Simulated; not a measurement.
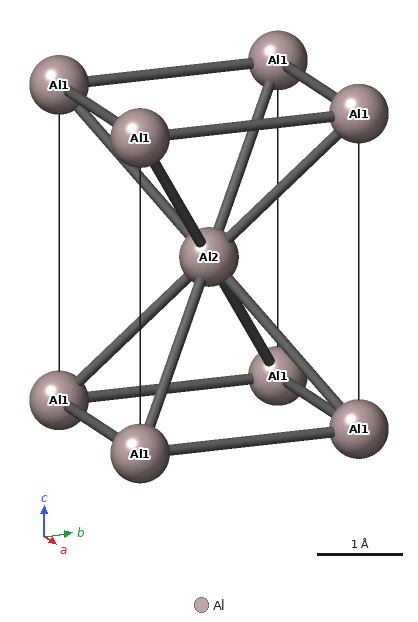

*The structure as given in the input (ball-and-stick view of the reduced cell, seen slightly off an axis; atoms are numbered from 1 in the order of the input).*

Near neighbours in the crystal (not all of them lie inside the picture): Al has 12 Al at 2.72 to 2.88 Å.

Al: geometry relaxation

The run: geometry relaxation of Al (2 atoms in the cell). Method and program: DFT PBE, scalar-relativistic, plane waves, PAW, no spin polarisation.

The structure derives from a Materials Project entry. It belongs to a series of runs on one base structure; here: film's bulk on the substrate's plane, third vector and atoms relaxed. Figures and captions count atoms from 1; the log counts them from 0 in places.

Log:
```
Warning: crystal.symmetry: narrowed to the stabiliser of the k-point mesh — unitary ops 16 → 8; excluded 8 operations that carry a point of the 9×9×16 mesh (shift [0, 0, 0]) off the mesh (the run samples exactly the mesh kpoints.mp_grid names, as under crystal.symmetry.detect: false, and its converged state has the mesh's symmetry, not the crystal's; ε∞, the Born charges and the force constants of a linear response (`dielectric:` by the response, `phonons.method: dfpt`) are averaged over those of the crystal's operations that the state keeps within a tolerance, where `mesh_tensors`, `unaveraged_element` or `gamma_mean_max_change_ev_ang2` stands beside them; a row that `dielectric.field_direction` solves alone is averaged likewise, with nothing beside; a Γ-centred mesh of equal divisions is mapped onto itself by every operation and keeps the whole group, as does a half-shifted one under kpoints.further_shifts: images)
Engine: dft, aarch64-unknown-linux-gnu
Pseudopotentials: kind: paw
Pseudopotential: Al, paw, valence charge 3, recommended cutoff 420 eV (normal), Al.paw
Functional definition: PBE
  parameter kappa = 0.804
  parameter beta = 0.06672455060314922
  exchange = pbe_x(kappa = kappa, mu = beta*pi^2/3)
  correlation = pbe_c(beta = beta)
Crystal: 2 atoms, lattice volume = 31.740 Å³
Basis set: ecut = 420 eV, 617 PW (Γ), exchange–correlation on 54×54×40 points (8 copies of the dense FFT grid, shifted against one another)
Bands: 7, of which v1, the nominal top of the filled ones, is band 3 counted from 1 (2 counted from 0)
Symmetry: 8 space group operations
k-points: 365 of 1296
Non-local potential: Al, projectors of the file, l = 0: 2, l = 1: 2, l = 2: 1
PAW form: soft (Blöchl's): semilocal exchange-correlation on the pseudo side does not see the compensation charge
PAW one-centre angular grid: Al, 110 points (default); XC on 64 Gauss nodes
Initial density: superposition of atomic densities (neutral atoms: chi_scale 0, normalization atom), corrected by the library's trained network
Initial wavefunctions: pseudopotential atomic-orbital guess
Functional: x = pbe(κ = 0.804, μ = 0.2195149727645171), c = pbe(β = 0.06672455060314922)
SCF iter   1: F=—  HF=-1074.956694 eV  |F-HF|=—  |Δ(HF+E_count)|=         —  Δρ=5.27e-4  dr2=3.40e-5  ethr=1.77e-3  ⟨swp⟩=5.0  Hψ=20122  notcnv=0
preconditioner: auto → none  [metal: Δε(μ)=0.026 eV  Ē_g=9.174 eV  σ=0.100 eV  W_gap=0.15  n_scr=2 (ndim 8)  ℏωp=16.1 eV  f_vac=0.000  D(μ)=0.50/eV (n_scr^D=2)  sad-step TF]
SCF iter   2: F=—  HF=-1074.956784 eV  |F-HF|=—  |Δ(HF+E_count)|=   9.02e-5  Δρ=3.00e-4  dr2=1.17e-5  ethr=5.67e-7  ⟨swp⟩=1.8  Hψ=5968  notcnv=0
iter 3 did not close the SCF: its close was put off for the readings that it lacked (scf_convergence_deferred on its scf_iter line)
SCF iter   3: F=-1074.956803 eV  HF=-1074.956803 eV  |F-HF|=6.29e-9  |Δ(HF+E_count)|=   1.89e-5  Δρ=1.92e-5  dr2=9.94e-8  ethr=1.95e-7  ⟨swp⟩=2.0  Hψ=3549  notcnv=0
iter 4 did not close the SCF: its close was put off for the readings that it lacked (scf_convergence_deferred on its scf_iter line)
SCF iter   4: F=-1074.956803 eV  HF=-1074.956803 eV  |F-HF|=5.00e-9  |Δ(HF+E_count)|=   6.33e-9  Δρ=4.14e-6  dr2=2.96e-9  ethr=1.66e-9  ⟨swp⟩=1.2  Hψ=2589  notcnv=0
iter 5 did not close the SCF: its close was put off for the readings that it lacked (scf_convergence_deferred on its scf_iter line)
SCF iter   5: F=-1074.956803 eV  HF=-1074.956803 eV  |F-HF|=4.55e-13  |Δ(HF+E_count)|=   5.22e-9  Δρ=1.82e-7  dr2=7.76e-12  ethr=4.94e-11  ⟨swp⟩=2.0  Hψ=3527  notcnv=0
SCF iter   6: F=-1074.956803 eV  HF=-1074.956803 eV  |F-HF|=2.27e-13  |Δ(HF+E_count)|=  2.27e-13  Δρ=2.59e-8  dr2=2.11e-13  ethr=1.00e-12  ⟨swp⟩=1.5  Hψ=7181  notcnv=0
SCF 1 converged in 6 iterations: F = -1074.956803 eV  dr2 = 2.11e-13
  greatest PAW one-centre occupation: 0.452 electrons in one spin orbital (limit 2), on the Al atom at site 1 (counted from 0), in its partial waves of l = 0
relax step   1: F+E_penalty+E_count = -1074.95680274 eV  Δ(F+E_penalty+E_count) = +0.000e0 eV  max|allowed force component| = 0.000e0 eV/Å  Δτ_max = 0.0000 Å  P = +4.236 GPa  Ω = 31.740 Å³  fix = [a, b, gamma]  reactions: a +6.798, b +6.758 GPa  (6 SCF iters, dr2 threshold 1.00e-7 eV, accepted)
Crystal: 2 atoms, lattice volume = 31.547 Å³
Basis set: ecut = 420 eV, 609 PW (Γ), exchange–correlation on 54×54×40 points (8 copies of the dense FFT grid, shifted against one another)
Initial density: handed on by an earlier stage of this run
Initial wavefunctions: those handed on with the density
iter 1 solved again at ethr=3.65e-7 eV; its pass at ethr=3.10e-3 eV (dr2=2.19e-5 eV) is discarded
SCF iter   1: F=—  HF=-1074.957280 eV  |F-HF|=—  |Δ(HF+E_count)|=         —  Δρ=2.71e-4  dr2=2.31e-5  ethr=3.65e-7  ⟨swp⟩=2.1  Hψ=22761  notcnv=0
preconditioner: auto → none  [metal: Δε(μ)=0.019 eV  Ē_g=9.214 eV  σ=0.100 eV  W_gap=0.11  n_scr=2 (ndim 8)  ℏωp=16.2 eV  f_vac=0.000  D(μ)=0.50/eV (n_scr^D=2)]
SCF iter   2: F=—  HF=-1074.957265 eV  |F-HF|=—  |Δ(HF+E_count)|=   1.49e-5  Δρ=1.27e-4  dr2=4.98e-6  ethr=3.65e-7  ⟨swp⟩=1.0  Hψ=2555  notcnv=0
SCF iter   3: F=-1074.957262 eV  HF=-1074.957262 eV  |F-HF|=8.28e-10  |Δ(HF+E_count)|=   3.28e-6  Δρ=3.33e-6  dr2=2.71e-9  ethr=3.33e-9  ⟨swp⟩=3.0  Hψ=8437  notcnv=0
SCF 2 converged in 3 iterations: F = -1074.957262 eV  dr2 = 2.71e-9
  greatest PAW one-centre occupation: 0.451 electrons in one spin orbital (limit 2), on the Al atom at site 1 (counted from 0), in its partial waves of l = 0
relax step   2: F+E_penalty+E_count = -1074.95726220 eV  Δ(F+E_penalty+E_count) = -4.595e-4 eV  max|allowed force component| = 1.233e-31 eV/Å  Δτ_max = 0.0000 Å  P = +4.721 GPa  Ω = 31.547 Å³  energy of the carried Pulay correction = +8.104e-5 eV  fix = [a, b, gamma]  reactions: a +6.899, b +6.987 GPa  (3 SCF iters, dr2 threshold 2.00e-7 eV, accepted)
Crystal: 2 atoms, lattice volume = 31.592 Å³
iter 1 solved again at ethr=2.25e-8 eV; its pass at ethr=3.10e-3 eV (dr2=1.35e-6 eV) is discarded
SCF iter   1: F=—  HF=-1074.957293 eV  |F-HF|=—  |Δ(HF+E_count)|=         —  Δρ=6.59e-5  dr2=1.41e-6  ethr=2.25e-8  ⟨swp⟩=2.2  Hψ=22594  notcnv=0
preconditioner: auto → none  [metal: Δε(μ)=0.018 eV  Ē_g=9.204 eV  σ=0.100 eV  W_gap=0.10  n_scr=2 (ndim 8)  ℏωp=16.2 eV  f_vac=0.000  D(μ)=0.50/eV (n_scr^D=2)]
SCF iter   2: F=—  HF=-1074.957288 eV  |F-HF|=—  |Δ(HF+E_count)|=   4.58e-6  Δρ=3.05e-5  dr2=2.97e-7  ethr=2.25e-8  ⟨swp⟩=1.0  Hψ=2555  notcnv=0
SCF iter   3: F=-1074.957288 eV  HF=-1074.957288 eV  |F-HF|=8.64e-11  |Δ(HF+E_count)|=   1.82e-7  Δρ=8.83e-7  dr2=1.99e-10  ethr=3.33e-9  ⟨swp⟩=3.1  Hψ=6031  notcnv=0
SCF 3 converged in 3 iterations: F = -1074.957288 eV  dr2 = 1.99e-10
relax step   3: F+E_penalty+E_count = -1074.95728790 eV  Δ(F+E_penalty+E_count) = -2.571e-5 eV  max|allowed force component| = 3.698e-32 eV/Å  Δτ_max = 0.0000 Å  P = +4.609 GPa  Ω = 31.592 Å³  energy of the carried Pulay correction = +6.215e-5 eV  fix = [a, b, gamma]  reactions: a +6.867, b +6.956 GPa  (3 SCF iters, dr2 threshold 2.00e-7 eV, accepted)
Initial wavefunctions: pseudopotential atomic-orbital guess (no wavefunctions were taken with the density)
iter 1 solved again at ethr=2.84e-9 eV; its pass at ethr=3.10e-3 eV (dr2=1.70e-7 eV) is discarded
SCF iter   1: F=—  HF=-1074.957232 eV  |F-HF|=—  |Δ(HF+E_count)|=         —  Δρ=5.13e-6  dr2=9.16e-10  ethr=2.84e-9  ⟨swp⟩=3.1  Hψ=27936  notcnv=0
SCF iter   2: F=—  HF=-1074.957228 eV  |F-HF|=—  |Δ(HF+E_count)|=   3.95e-6  Δρ=2.56e-6  dr2=2.09e-10  ethr=1.53e-11  ⟨swp⟩=2.0  Hψ=3642  notcnv=0
SCF iter   3: F=-1074.957228 eV  HF=-1074.957228 eV  |F-HF|=5.46e-12  |Δ(HF+E_count)|=   2.07e-9  Δρ=1.70e-7  dr2=3.74e-12  ethr=1.33e-12  ⟨swp⟩=4.6  Hψ=9330  notcnv=0
SCF 4 converged in 3 iterations: F = -1074.957228 eV  dr2 = 3.74e-12
relax step   4: F+E_penalty+E_count = -1074.95722821 eV  Δ(F+E_penalty+E_count) = +5.969e-5 eV  max|allowed force component| = 4.314e-32 eV/Å  Δτ_max = 0.0000 Å  P = +4.606 GPa  Ω = 31.592 Å³  fix = [a, b, gamma]  reactions: a +6.865, b +6.954 GPa  stress off target by 2.41e-2 GPa on what of the cell is left free  SCF on the basis re-selected at this cell (its energy is not comparable with the rows above)  (3 SCF iters)
```

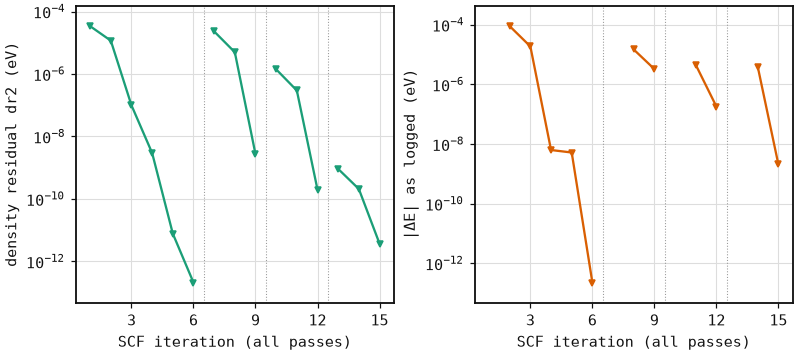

*Convergence of the self-consistent field: density residual dr2 and size of the energy change against the SCF iteration. The dotted lines part the SCF passes of the relaxation: geometry steps, rejected trials and re-solves on a re-selected basis.*

The passes take 6, 3, 3 and 3 iterations.

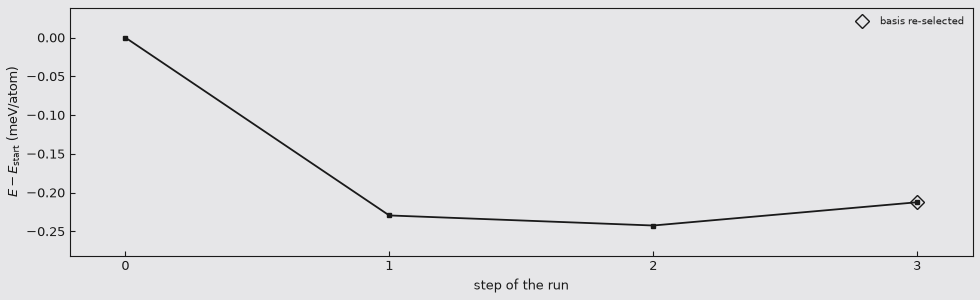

*Progress of the relaxation, step by step (the first geometry is step 0 here and step 1 in the log).*

The energy falls by 0.2 meV per atom in 2 geometry steps. All forces vanish by symmetry, so only the cell relaxes. The pressure goes from 4.24 to 4.61 GPa. No atom moves by more than 0.005 Å relative to the cell. The volume changes by −0.5 %, with a 2.880 → 2.869 Å (−0.4 %), b 2.880 → 2.876 Å (−0.1 %), c stays at 3.848 Å, γ 96.2° → 95.9°. Among the contacts that change: Al1–Al1 2.880 → 2.869 Å. The space group, which depends on the tolerance, stays I4/mmm (No. 139). A last SCF at the same geometry on a re-selected plane-wave basis shifts the energy by +0.0 meV per atom. (Atoms are counted from 1 in the order of the input.)

```
basis re-selected at this cell: Δ(F+E_penalty+E_count) = +5.969e-5 eV, ΔP = -0.003 GPa vs the last step (what re-selecting the basis moved, of the pressure what is left beyond the Pulay correction that the steps carried, after the strain that the cell walked since its last selection, with what the two solves' SCF thresholds leave and, on support functions, any second-order correction that the steps lacked; it is no measure of the basis error at this ecutwfc). This SCF's stress stands 2.41e-2 GPa from its target on what of the cell is left free (relax.cell.stress_tol is 1.00e-1 GPa) and its largest allowed force component is 4.31e-32 eV/Å (relax.f_tol is 1.00e-2 eV/Å): within both
SCF converged after 3 iterations
Free energy (F): -1074.957228 eV
Harris-Foulkes:  -1074.957228 eV  (|F-HF|=5.46e-12)
Internal energy: -1074.954724 eV  (E = F + TS)
E sigma→0 (E₀):  -1074.955976 eV
Entropy (-TS):   -0.002504 eV (-1.252 meV/atom)
Fermi energy:    8.404380 eV
--- Per-component energies (eV) ---
  E_band       = 23.161908
  E_kinetic    = 46.878366
  E_local      = 21.046033  (includes V_loc(G=0)·N_el)
  E_nonlocal   = 20.962601
  E_hartree    = 0.218281
  E_xc         = -80.054599
  E_vxc        = -58.676340  (∫ρ·V_xc dr)
  E_paw        = -934.863880  (= ΣΔE_a)
  E_vpaw       = -7.485312  (= ΣTr[D̂ρ^β])
  E_aug_tail   = -0.000004  (compensation charges beyond the density's cutoff)
  E_ewald      = -149.141523
  E_smearing   = -0.002504  (= −TS)
  E_closure    = -0.000000  (closes the sum)
  Σ components = -1074.957228   (vs F -1074.957228, Δ=0.00e0)
--- Forces (eV/Å), atoms counted from 1 ---
  atom   1  Al    -0.00000000     0.00000000     0.00000000
  atom   2  Al    -0.00000000    -0.00000000     0.00000000
  max |Σ_I F_I| component: 1.23e-31 eV/Å
--- Stress (GPa, compression-positive) ---
        6.864967       0.000000       0.031358
        0.000000       6.954092      -0.000000
        0.031358      -0.000000      -0.002237
  P = ⅓ Tr σ = 4.6056 GPa (46.056 kbar)
--- Band table (eV; the first three rows and the last of 365) ---
  k-point 0: bands = ["-3.0253", "5.9208", "7.5134", "13.2871", "13.3657", "14.0463", "17.2601"]
  k-point 1: bands = ["-2.8983", "6.0356", "7.6321", "11.5841", "13.2947", "15.3042", "18.1952"]
  k-point 2: bands = ["-2.5180", "6.3807", "7.9798", "10.0765", "12.0208", "17.5112", "18.6700"]
  k-point 364: bands = ["1.6606", "2.7245", "5.5357", "6.5755", "15.2072", "16.1597", "19.1065"]
--- Relaxed structure (3 steps of the walk, 3 accepted, 1 SCFs on fresh bases) ---
  F+E_penalty+E_count = -1074.95722821 eV   max|allowed force component| = 4.314e-32 eV/Å   (the final SCF, on the basis selected at the relaxed cell)
  cell:  # Å, volume = 31.5915 Å³
    - [3.8482904239224998, 0.0, 0.004719914032735273]
    - [0.0, 3.8482933184, 0.0]
    - [-1.9215165400191234, 0.0, 2.1308580724567014]
  atoms:
    - { symbol: Al, position: [0.0, 0.0, 0.0] }
    - { symbol: Al, position: [0.5, 0.49999999999999994, -2.168404344971009e-19] }
```

Trajectory as extended XYZ (Å, eV, eV/Å), 4 frames, from step=1 to step=4:
```
2
Lattice="3.8483 0.0000 0.0000 0.0000 3.8483 0.0000 -1.9241 0.0000 2.1432" Properties=species:S:1:pos:R:3:forces:R:3 step=1 energy=-1074.95680 pressure_GPa=4.24
Al    0.0000    0.0000    0.0000    0.0000   0.0000   0.0000
Al    1.9241    1.9241    0.0000    0.0000   0.0000   0.0000
2
Lattice="3.8483 0.0000 0.0036 0.0000 3.8483 0.0000 -1.9221 0.0000 2.1284" Properties=species:S:1:pos:R:3:forces:R:3 step=2 energy=-1074.95726 pressure_GPa=4.72
Al    0.0000    0.0000    0.0000    0.0000   0.0000   0.0000
Al    1.9241    1.9241    0.0018    0.0000   0.0000   0.0000
2
Lattice="3.8483 0.0000 0.0047 0.0000 3.8483 0.0000 -1.9215 0.0000 2.1309" Properties=species:S:1:pos:R:3:forces:R:3 step=3 energy=-1074.95729 pressure_GPa=4.61
Al    0.0000    0.0000    0.0000    0.0000   0.0000   0.0000
Al    1.9241    1.9241    0.0024    0.0000   0.0000   0.0000
2
Lattice="3.8483 0.0000 0.0047 0.0000 3.8483 0.0000 -1.9215 0.0000 2.1309" Properties=species:S:1:pos:R:3:forces:R:3 step=4 energy=-1074.95723 pressure_GPa=4.61
Al    0.0000    0.0000    0.0000    0.0000   0.0000   0.0000
Al    1.9241    1.9241    0.0024    0.0000   0.0000   0.0000
```

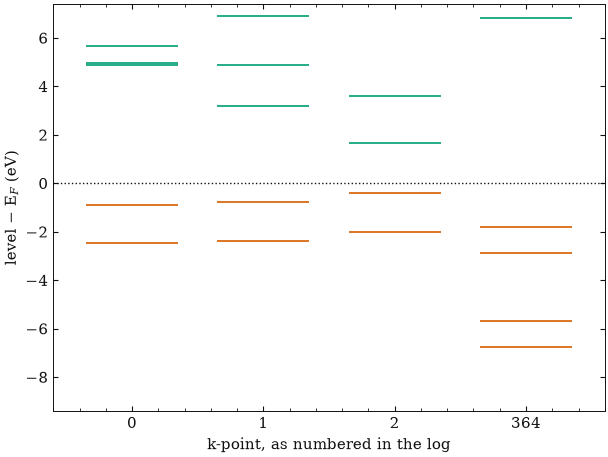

*Kohn–Sham levels near the Fermi level (dotted) at the few k-points that the log prints; levels within 0.02 eV of each other stand side by side.*

The system is metallic on the full mesh.

The run was set up as follows.

Input:
```yaml
crystal:
  lattice:
    - [3.8482933184, 0.0, 0.0]
    - [0.0, 3.8482933184, 0.0]
    - [-1.9241466592, 0.0, 2.1432383304]
  atoms:
    - { symbol: Al, position: [0.0, 0.0, 0.0] }
    - { symbol: Al, position: [0.5, 0.5, 0.0] }
basis:
  ecutwfc: 420
kpoints:
  mp_grid: { grid: [9, 9, 16] }
hamiltonian:
  xc: pbe
scf:
  occupations: { method: gaussian, width: 0.1 }
output:
  forces: true
  stress: true
  eigenvalues: true
relax:
  adjacent_minimum: "off"
  f_tol: 0.01
  max_steps: 50
  cell: { fix: [a, b, gamma], stress_tol: 0.1 }
```

Launch command:
```bash
dft run input.yaml --threads 4 --pin off --max-ram 8192MiB --backend cpu --events-out ev --progress --plain --runs-dir out
```

Summary:

```csv
quantity,value
outcome,converged
space group (tolerance 0.01 Å),I4/mmm (139)
electrons treated,6
free energy,−1074.9572 eV
Fermi energy,8.404 eV
gap on the k-point mesh,none (metallic)
pressure,4.61 GPa
final volume,31.59 Å³
largest force (length of the vector) at the end,under 0.001 eV/Å
final cell,"a = 3.848 Å, b = 3.848 Å, c = 2.869 Å, α = 90.00°, β = 131.97°, γ = 90.00°"
hardware,"4 threads of Arm Neoverse V2, 128 GiB of memory available, shared host"
wall time,6.8 s (CPU time 19 s)
peak memory,0.4 GiB
```

Notes:

The program warns: the k-point mesh lowers the symmetry that the run can use.
